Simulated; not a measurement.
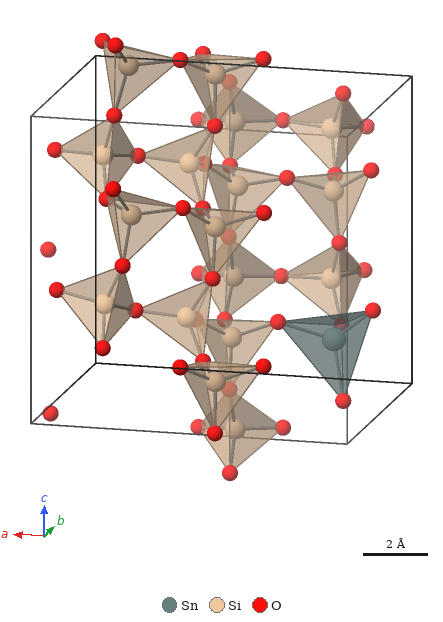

Fig. 1: The structure as given in the input (polyhedral view of the cell of the calculation, seen at an oblique angle; polyhedra are completed across the faces of the cell). An atom can appear more than once, as a periodic image.

## Run report: SnSi₁₅O₃₂, single-point calculation (part 1 of 2)

SnSi₁₅O₃₂ (defect cell, 48 atoms in the cell), computed with DFT PBE, scalar-relativistic, plane waves, PAW, spin-polarised.

The structure derives from an entry of the Crystallography Open Database.

### Input file
```yaml
crystal:
  lattice:
    - [10.217, 0.0, 0.0]
    - [0.0, 7.9579, 0.0]
    - [0.0, 0.0, 9.913]
  atoms:
    - { symbol: Sn, position: [0.1251931679, 0.4094578575, 0.2522203101], spin: 0.2 }
    - { symbol: Si, position: [0.5851172363, 0.8217571987, 0.0027035234] }
    - { symbol: Si, position: [0.1241437032, 0.3946296532, 0.7377413403] }
    - { symbol: Si, position: [0.5837165161, 0.8165728219, 0.5070255729] }
    - { symbol: Si, position: [0.3753076639, 0.1031809096, 0.0038420691] }
    - { symbol: Si, position: [0.3780043359, 0.0952743955, 0.501919911] }
    - { symbol: Si, position: [0.9122391769, 0.7061126028, 0.2567366595] }
    - { symbol: Si, position: [0.9091389675, 0.6703995525, 0.7481714941] }
    - { symbol: Si, position: [0.4302807151, 0.317564745, 0.2565397703] }
    - { symbol: Si, position: [0.8767170437, 0.9032159136, -0.0045270485] }
    - { symbol: Si, position: [0.411516206, 0.319639981, 0.7501892892] }
    - { symbol: Si, position: [0.8679917349, 0.9028144983, 0.5099457183] }
    - { symbol: Si, position: [0.0861373904, 0.1824985581, -0.0143493855] }
    - { symbol: Si, position: [0.0835008512, 0.1655179018, 0.5007448555] }
    - { symbol: Si, position: [0.6297449222, 0.6006677387, 0.2530610821] }
    - { symbol: Si, position: [0.6200486649, 0.5970008847, 0.7551976829] }
    - { symbol: O, position: [0.0601920439, 0.2074038815, 0.3418304994], spin: 0.2 }
    - { symbol: O, position: [0.5906400245, 0.6574395208, 0.1004711868] }
    - { symbol: O, position: [0.0847693222, 0.2286343065, 0.8254409036] }
    - { symbol: O, position: [0.5896478237, 0.6482036425, 0.5998188733] }
    - { symbol: O, position: [0.4250412339, 0.2568165685, 0.099675017] }
    - { symbol: O, position: [0.4259374221, 0.2503702666, 0.5969198018] }
    - { symbol: O, position: [0.8891410296, 0.8723215038, 0.349053714] }
    - { symbol: O, position: [0.9083775925, 0.8366856921, 0.8438840578] }
    - { symbol: O, position: [0.4174029686, 0.1477205662, 0.3480479211] }
    - { symbol: O, position: [0.9294925648, 0.7612015325, 0.1001353597] }
    - { symbol: O, position: [0.4026142742, 0.1562940649, 0.848289921] }
    - { symbol: O, position: [0.9120943529, 0.7342372086, 0.5921356386] }
    - { symbol: O, position: [0.0868695262, 0.3633676261, 0.0633884125], spin: 0.2 }
    - { symbol: O, position: [0.0954376672, 0.3453332573, 0.5804881528] }
    - { symbol: O, position: [0.5796647886, 0.7512894989, 0.3517360917] }
    - { symbol: O, position: [0.5731592248, 0.7540967498, 0.8485940475] }
    - { symbol: O, position: [0.3104005007, 0.4476005351, 0.2885253868], spin: 0.2 }
    - { symbol: O, position: [0.7194802245, 0.9332703672, 0.0178608067] }
    - { symbol: O, position: [0.2793828895, 0.4360464669, 0.7616865171] }
    - { symbol: O, position: [0.7118219925, 0.9366510341, 0.5358634102] }
    - { symbol: O, position: [0.2175494743, 0.0726800265, 0.0247995062] }
    - { symbol: O, position: [0.220942359, 0.0616604906, 0.5198032229] }
    - { symbol: O, position: [0.7877974907, 0.5774825931, 0.2688116504] }
    - { symbol: O, position: [0.7764132821, 0.5600478402, 0.7760261286] }
    - { symbol: O, position: [0.4563657495, -0.0669747115, 0.038466086] }
    - { symbol: O, position: [0.044727116, 0.6165088624, 0.310329778], spin: 0.2 }
    - { symbol: O, position: [0.4519215791, -0.0783723014, 0.5404258995] }
    - { symbol: O, position: [0.038279908, 0.5581635596, 0.7782850752] }
    - { symbol: O, position: [-0.0459301567, 0.0782064097, 0.0210344531] }
    - { symbol: O, position: [-0.0421209123, 0.0608137745, 0.5568542734] }
    - { symbol: O, position: [0.5657391404, 0.4181424616, 0.2860479152] }
    - { symbol: O, position: [0.5396244407, 0.4277685005, 0.7918548106] }
magnetization:
  spin_polarized: true
basis:
  ecutwfc: 420
  fft_grid_basis: typed
kpoints:
  mp_grid: { grid: [1, 2, 1] }
hamiltonian:
  xc: pbe
  pseudopotentials: { kind: paw }
scf:
  occupations: { method: gaussian, width: 0.05 }
output:
  forces: true
  stress: false
  eigenvalues: true
  bader: true
  write_density: true
  volumetric_format: npy
  populations: true
```

Machine: 4 threads of Arm Neoverse N1, 98 GiB of memory available, shared host.

Launched with:
```bash
dft run input.yaml --threads 4 --pin off --max-ram 10240MiB --backend cpu --events-out ev --progress --plain --runs-dir out
```

### Output
```
Engine: dft, aarch64-unknown-linux-gnu
Pseudopotentials: kind: paw
Pseudopotential: Sn, paw, valence charge 14, recommended cutoff 420 eV (normal), Sn.paw
Pseudopotential: Si, paw, valence charge 4, recommended cutoff 420 eV (normal), Si.paw
Pseudopotential: O, paw, valence charge 6, recommended cutoff 420 eV (normal), O.paw
Functional definition: PBE
  parameter kappa = 0.804
  parameter beta = 0.06672455060314922
  exchange = pbe_x(kappa = kappa, mu = beta*pi^2/3)
  correlation = pbe_c(beta = beta)
Crystal: 48 atoms, lattice volume = 805.985 Å³
Basis set: ecut = 420 eV, 15793 PW (Γ), exchange–correlation on 144×108×144 points (8 copies of the dense FFT grid, shifted against one another)
Bands: 182, of which v1, the nominal top of the filled ones, is band 133 counted from 1 (132 counted from 0)
Symmetry: 1 space group operations
Space group: P1 (ITA 1), of the structure as read, at distance tolerance 9.3e-5 Å
Magnetic group: BNS 1.1 (UNI 1), of the structure as read, at distance tolerance 9.3e-5 Å
k-points: 2
Non-local potential: Sn, projectors of the file, l = 0: 2, l = 1: 2, l = 2: 2, l = 3: 2
Non-local potential: Si, projectors of the file, l = 0: 2, l = 1: 2, l = 2: 2
Non-local potential: O, projectors of the file, l = 0: 2, l = 1: 2, l = 2: 1
PAW form: soft (Blöchl's): semilocal exchange-correlation on the pseudo side does not see the compensation charge
PAW one-centre angular grid: Sn, 590 points (default); XC on 64 Gauss nodes
PAW one-centre angular grid: Si, 110 points (default); XC on 64 Gauss nodes
PAW one-centre angular grid: O, 110 points (default); XC on 64 Gauss nodes
Initial density: superposition of atomic densities (chi_scale 0.1, normalization cell, long waves kept (reshape's long-wave potential 0.41 eV rms))
Starting moments: Σ|m| = 1 μB on 5 of 48 sites
Initial wavefunctions: pseudopotential atomic-orbital guess
Functional: x = pbe(κ = 0.804, μ = 0.2195149727645171), c = pbe(β = 0.06672455060314922)
SCF iter   1: F=—  HF=-33794.217075 eV  |F-HF|=—  |Δ(HF+E_count)|=         —  Δρ=5.58e-2 (↑5.30e-2 ↓5.58e-2)  dr2=8.83e1  dr2_m=1.42e-1  M=0.000 μB ∫|m|=0.146 μB  β_m=0.30  ethr=3.10e-3  ⟨swp⟩=6.0  Hψ=3250  notcnv=0  defer=64
preconditioner: auto → Resta (q_TF=auto, 2.268 Å⁻¹)  ε∞=2.4  [insulator: Δε(μ)=3.893 eV  Ē_g=17.949 eV  σ=0.050 eV  W_gap=1.00  n_scr=160 (ndim 8)  ℏωp=21.3 eV  f_vac=0.231  D(μ)=0.00/eV (n_scr^D=0)  ε∞_Penn≈2.4]
spin=Collinear: Resta preconditioning applied to the charge; magnetization (m = ρ↑ − ρ↓) channel mixes plain (no charge-response kernel on spin).
SCF iter   2: F=—  HF=-33772.543078 eV  |F-HF|=—  |Δ(HF+E_count)|=    2.17e1  Δρ=2.53e-2 (↑2.38e-2 ↓2.53e-2)  dr2=1.79e1  dr2_m=7.38e-2  M=0.000 μB ∫|m|=0.118 μB  β_m=0.30  ethr=3.10e-3  ⟨swp⟩=3.0  Hψ=1382  notcnv=0  defer=178
SCF iter   3: F=—  HF=-33768.627119 eV  |F-HF|=—  |Δ(HF+E_count)|=    3.92e0  Δρ=1.37e-2 (↑1.37e-2 ↓1.37e-2)  dr2=2.90e0  dr2_m=3.89e-2  M=0.000 μB ∫|m|=0.096 μB  β_m=0.30  ethr=3.10e-3  ⟨swp⟩=3.0  Hψ=1114  notcnv=0  defer=178
SCF iter   4: F=—  HF=-33768.393801 eV  |F-HF|=—  |Δ(HF+E_count)|=   2.33e-1  Δρ=2.48e-3 (↑2.48e-3 ↓2.20e-3)  dr2=9.14e-2  dr2_m=2.05e-2  M=0.000 μB ∫|m|=0.075 μB  β_m=0.30  ethr=1.09e-3  ⟨swp⟩=4.0  Hψ=1428  notcnv=0  defer=168
SCF iter   5: F=—  HF=-33768.411202 eV  |F-HF|=—  |Δ(HF+E_count)|=   1.74e-2  Δρ=1.84e-3 (↑1.84e-3 ↓1.51e-3)  dr2=3.92e-2  dr2_m=1.12e-2  M=0.000 μB ∫|m|=0.059 μB  β_m=0.30  ethr=3.44e-5  ⟨swp⟩=2.0  Hψ=1118  notcnv=0  defer=168
SCF iter   6: F=—  HF=-33768.427704 eV  |F-HF|=—  |Δ(HF+E_count)|=   1.65e-2  Δρ=1.01e-3 (↑1.01e-3 ↓9.73e-4)  dr2=4.56e-3  dr2_m=6.12e-3  M=0.000 μB ∫|m|=0.047 μB  β_m=0.30  ethr=1.47e-5  ⟨swp⟩=2.0  Hψ=1120  notcnv=0  defer=168
SCF iter   7: F=—  HF=-33768.429090 eV  |F-HF|=—  |Δ(HF+E_count)|=   1.39e-3  Δρ=7.67e-4 (↑6.41e-4 ↓7.67e-4)  dr2=9.83e-4  dr2_m=3.38e-3  M=0.000 μB ∫|m|=0.037 μB  β_m=0.30  ethr=1.71e-6  ⟨swp⟩=2.0  Hψ=1116  notcnv=0  defer=168
Mixer restart at iter 7: flushing history
spin-set hold released at iteration 7 (site moments contracting): the magnetisation degrees of freedom join the quasi-Newton model from the next iteration; the mixer history was flushed
SCF iter   8: F=—  HF=-33768.429649 eV  |F-HF|=—  |Δ(HF+E_count)|=   5.59e-4  Δρ=5.46e-4 (↑5.02e-4 ↓5.46e-4)  dr2=5.49e-4  dr2_m=1.88e-3  M=0.000 μB ∫|m|=0.029 μB  β_m=0.65  ethr=3.70e-7  ⟨swp⟩=1.5  Hψ=719  notcnv=0  defer=168
SCF iter   9: F=—  HF=-33768.430193 eV  |F-HF|=—  |Δ(HF+E_count)|=   5.44e-4  Δρ=1.02e-4 (↑3.01e-5 ↓1.02e-4)  dr2=1.05e-4  dr2_m=1.45e-5  M=0.000 μB ∫|m|=0.005 μB  β_m=0.60  ethr=2.07e-7  ⟨swp⟩=2.5  Hψ=1121  notcnv=0  defer=168
SCF iter  10: F=—  HF=-33768.430152 eV  |F-HF|=—  |Δ(HF+E_count)|=   4.12e-5  Δρ=3.05e-5 (↑3.05e-5 ↓1.73e-5)  dr2=9.69e-6  dr2_m=3.07e-6  M=0.000 μB ∫|m|=0.002 μB  β_m=0.71  ethr=3.93e-8  ⟨swp⟩=2.2  Hψ=1027  notcnv=0  defer=168
SCF iter  11: F=—  HF=-33768.430717 eV  |F-HF|=—  |Δ(HF+E_count)|=   5.65e-4  Δρ=7.27e-6 (↑6.35e-6 ↓7.27e-6)  dr2=1.18e-6  dr2_m=1.39e-7  M=0.000 μB ∫|m|=0.000 μB  β_m=0.77  ethr=3.64e-9  ⟨swp⟩=2.0  Hψ=1259  notcnv=0  defer=168
SCF iter  12: F=—  HF=-33768.430715 eV  |F-HF|=—  |Δ(HF+E_count)|=   1.81e-6  Δρ=3.24e-6 (↑3.24e-6 ↓3.16e-6)  dr2=2.81e-7  dr2_m=3.14e-9  M=0.000 μB ∫|m|=0.000 μB  β_m=0.69  ethr=4.43e-10  ⟨swp⟩=2.0  Hψ=1092  notcnv=0  defer=168
SCF iter  13: F=—  HF=-33768.430715 eV  |F-HF|=—  |Δ(HF+E_count)|=   1.45e-7  Δρ=1.29e-6 (↑1.15e-6 ↓1.29e-6)  dr2=3.65e-8  dr2_m=3.08e-9  M=0.000 μB ∫|m|=0.000 μB  β_m=0.70  ethr=3.76e-11  ⟨swp⟩=16.0  Hψ=4604  notcnv=0
SCF iter  14: F=—  HF=-33768.430715 eV  |F-HF|=—  |Δ(HF+E_count)|=   2.36e-8  Δρ=4.67e-7 (↑4.67e-7 ↓4.30e-7)  dr2=4.73e-9  dr2_m=6.55e-10  M=0.000 μB ∫|m|=0.000 μB  β_m=0.75  ethr=1.37e-11  ⟨swp⟩=3.5  Hψ=1673  notcnv=0
SCF iter  15: F=-33768.430715 eV  HF=-33768.430715 eV  |F-HF|=1.59e-9  |Δ(HF+E_count)|=   4.39e-9  Δρ=2.61e-7 (↑2.40e-7 ↓2.61e-7)  dr2=1.54e-9  dr2_m=6.64e-11  M=0.000 μB ∫|m|=0.000 μB  ethr=1.78e-12  ⟨swp⟩=4.0  Hψ=1811  notcnv=0
SCF 1 converged in 15 iterations: F = -33768.430715 eV  dr2 = 1.54e-9
  greatest PAW one-centre occupation: 0.994 electrons in one spin orbital (limit 2), on the Sn atom at site 0 (counted from 0), in its partial waves of l = 2
```

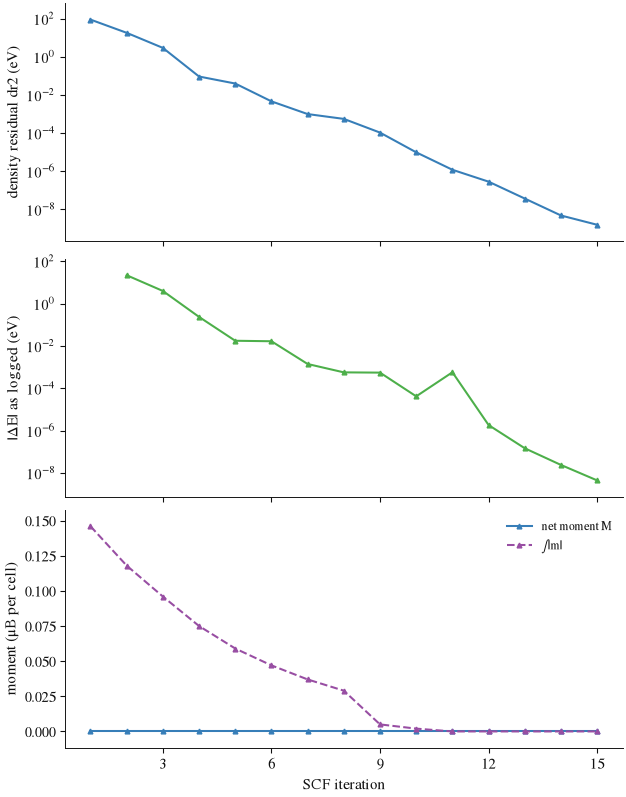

Fig. 2: Convergence of the self-consistent field: density residual dr2, size of the energy change and magnetic moment against the SCF iteration. The residual falls at every step. The net moment stays at 0.0 μB per cell, and ∫|m| falls to zero.

```
WARN: the starting moments were not kept: the SCF closed with an absolute magnetisation of 1.2e-5 μB, where they sum to 1 μB in size (5 sites). That is at most 0.1 of that sum. Measured as dr2_m measures the in/out step, that magnetisation stands 1.9e-11 eV from none, at or under the dr2_threshold of 1.0e-7 eV: it is no larger than a step whose dr2_m would equal this threshold. The system may hold no moment; this SCF shows only that its start led to no more than that. To try another start: raise the starting moments (crystal.atoms[].spin, magnetization.per_species, magnetization.initial_magnetization, or on a non-collinear deck that types none of these the spinor_matrix: blocks that start its atoms; where the total moment is fixed, keep their sum and leave initial_magnetization as it is; typed ones take the place of any that the run laid by itself, positive ones on a crystal's lanthanoids without a Hubbard term where scf.initial_density.shell_occupations: [] is typed) or, if the notice of its spin-set hold's release reads "site moments contracting" or "site moments show no strong build", lengthen the hold (scf.mixing.spin_hold: { on: { confirm: 4 } }). Each may lead to a state that holds a moment. A second SCF, from the converged charge density, with the starting moments and any scf.initial_density.shell_occupations laid on it anew, would have followed, and was not run: the deck does not ask for one (magnetization.retry_lost_moments is false, the default). To let it run, set magnetization.retry_lost_moments: true and run the deck again, where that key's refused combinations let it; where memory then withholds it, that run's warning says so.
SCF converged after 15 iterations
Magnetization: 0.0000 μB (133.0000 up, 133.0000 down)
Absolute magnetization: 0.0000 μB (∫|ρ↑−ρ↓|, with the PAW one-centre terms)
Spin contamination: 0.0000 ħ² per cell (⟨S²⟩ above its minimum at these occupations)
Per-site moments (μB) at R_I (Å): [(1.0241699765282235e-7, 0.7958782507899399), (-4.729690540549886e-9, 0.6700639842889737), (-1.9820561115807603e-9, 0.6682935128107835), (-2.6942062270378322e-9, 0.6679115711363026), (-2.9361604705795833e-9, 0.6694982927798041), (-3.928331921843768e-9, 0.6684019695839108), (6.461227477651151e-8, 0.6680729666828243), (-3.6640551461701926e-9, 0.6686770015004805), (6.221459061401516e-8, 0.6704339184780179), (-1.9681153940591436e-9, 0.6687103682257571), (-6.648887943969777e-9, 0.6682225691629545), (-3.614675085327645e-9, 0.6703041666840505), (6.442490302546098e-8, 0.6692863455924786), (6.590175269286736e-8, 0.6714311014604027), (-2.8552353613176588e-9, 0.6707893117740266), (-5.5793547420303105e-9, 0.6678070005286858), (-1.2185696682320973e-6, 0.6714311014604027), (3.4665470043968406e-8, 0.6717252126490235), (2.8423402535396094e-8, 0.6724178209190191), (6.025028901442053e-8, 0.6695901345500266), (6.29945706767834e-8, 0.6720831663761783), (6.726455075587301e-8, 0.6694752743591301), (-1.900686393163901e-9, 0.6705679975513064), (5.432609560828551e-8, 0.6706206780395136), (4.1210567800956454e-8, 0.6731295386894544), (7.629437268935088e-8, 0.6693659031106807), (7.368553467169564e-8, 0.6694982927798041), (3.728587221059888e-8, 0.6716949988237519), (-1.233141500227692e-6, 0.6734745475816848), (4.163236550371886e-8, 0.6740218094426347), (3.8261481888264035e-8, 0.6704004284422346), (6.702096647016476e-8, 0.6700639842889737), (-1.3088805689654118e-6, 0.6742256214047383), (3.629588017015019e-8, 0.676205815601819), (4.0431130262594774e-8, 0.6753696875813815), (-1.8566004729552386e-8, 0.6758469278125838), (3.3277157729544575e-8, 0.677809666194294), (2.3900419701704494e-8, 0.675045959398733), (2.0039706148909932e-8, 0.6735348200471404), (1.1440318720034016e-8, 0.6754629769304088), (-2.1244227737352595e-9, 0.6698786854673074), (-1.295983307300238e-6, 0.6680729666828243), (3.7750664080275216e-10, 0.6679115711363026), (-6.978953285333904e-10, 0.6682935128107835), (-1.881266771555332e-9, 0.6687103682257571), (-5.4940627313338755e-8, 0.6703041666840505), (-4.75726132377062e-8, 0.6704339184780179), (4.892207674901486e-9, 0.6678070005286858)]
Free energy (F): -33768.430715 eV
Harris-Foulkes:  -33768.430715 eV  (|F-HF|=1.59e-9)
Internal energy: -33768.430715 eV  (E = F + TS)
E sigma→0 (E₀):  -33768.430715 eV
Fermi energy:    2.308223 eV
--- Per-component energies (eV) ---
  E_band       = -1857.874541
  E_kinetic    = 6558.395857
  E_local      = -23456.258750  (includes V_loc(G=0)·N_el)
  E_nonlocal   = 1865.818043
  E_hartree    = 9296.785588
  E_xc         = -3587.263597
  E_vxc        = -3832.451477  (∫ρ·V_xc dr)
  E_paw        = -16927.393180  (= ΣΔE_a)
  E_vpaw       = -1587.031553  (= ΣTr[D̂ρ^β])
  E_aug_tail   = 0.082198  (compensation charges beyond the density's cutoff)
  E_ewald      = -7518.596875
  E_smearing   = -0.000000  (= −TS)
  E_closure    = -0.000000  (closes the sum)
  Σ components = -33768.430715   (vs F -33768.430715, Δ=0.00e0)
--- Forces (eV/Å), atoms counted from 1 ---
  atom   1  Sn    -0.01006827    -0.00717485     0.00449066
  atom   2  Si    -0.01194963     0.03091020    -0.00308534
  atom   3  Si    -0.00566071     0.01920578     0.02562211
  atom   4  Si     0.00339273     0.01094557     0.01248777
  atom   5  Si    -0.01549310    -0.01097153     0.04822709
  atom   6  Si    -0.02369205    -0.02219851    -0.01629896
  atom   7  Si     0.01327963    -0.01482323    -0.01509805
  atom   8  Si    -0.00150507    -0.04077516     0.04256565
  atom   9  Si    -0.01818197    -0.00970318    -0.02763704
  atom  10  Si     0.00453515     0.03390487     0.03547394
  atom  11  Si     0.00911829     0.02458222     0.03525081
  atom  12  Si    -0.00611639     0.01881740     0.00282539
  atom  13  Si    -0.00641247     0.00484138     0.00872030
  atom  14  Si     0.01576507     0.00076399    -0.01110968
  atom  15  Si     0.00553432    -0.01900065     0.00355241
  atom  16  Si     0.03080546    -0.02714264     0.02906577
  atom  17  O     -0.00273401     0.00249303     0.00448564
  atom  18  O      0.00669382    -0.01000245     0.00763877
  atom  19  O     -0.00111564    -0.00310426    -0.01449744
  atom  20  O     -0.00832628     0.00622709    -0.02203050
  atom  21  O      0.00416789     0.00648535     0.00543715
  atom  22  O      0.00744167     0.00364601    -0.00410269
  atom  23  O      0.00498682     0.00691474    -0.00171347
  atom  24  O      0.00468277    -0.00210595    -0.02057424
  atom  25  O      0.00574054    -0.00102306     0.00883111
  atom  26  O     -0.00493728     0.00232442    -0.00425955
  atom  27  O      0.00481223     0.00417936    -0.02681639
  atom  28  O      0.00626523     0.00628114    -0.01713448
  atom  29  O      0.00475225    -0.01046701    -0.00114148
  atom  30  O     -0.00212883    -0.00189109    -0.01016962
  atom  31  O     -0.00928544     0.00308203    -0.00557135
  atom  32  O     -0.00595131    -0.00087151    -0.00135612
  atom  33  O      0.01735901     0.00227876    -0.00222649
  atom  34  O      0.00814819     0.00581827    -0.01222138
  atom  35  O      0.00646916    -0.00680079    -0.00918214
  atom  36  O     -0.00339092    -0.00527795    -0.00495212
  atom  37  O      0.01160769     0.00343804    -0.01293091
  atom  38  O     -0.00004849     0.00188072     0.00319280
  atom  39  O     -0.00933345    -0.00794187     0.00249419
  atom  40  O     -0.00660465     0.01144212    -0.01384204
  atom  41  O      0.00187389    -0.00608521    -0.00360223
  atom  42  O     -0.00232708     0.00993018    -0.00376698
  atom  43  O      0.00533440    -0.00170225     0.00090428
  atom  44  O     -0.00474265     0.00780369    -0.00765041
  atom  45  O     -0.01205812    -0.01743534    -0.00374292
  atom  46  O     -0.00490082    -0.00613385     0.00393782
  atom  47  O      0.00707336     0.01234601    -0.00215658
  atom  48  O     -0.01288500    -0.00791160    -0.00633235
  max |Σ_I F_I| component: 1.01e-5 eV/Å
--- Band table (eV) ---
```

The run behind this (48 atoms in its input) needed 4 min of wall time on 4 threads of Arm Neoverse N1. The machine was shared, and the program was a development build.
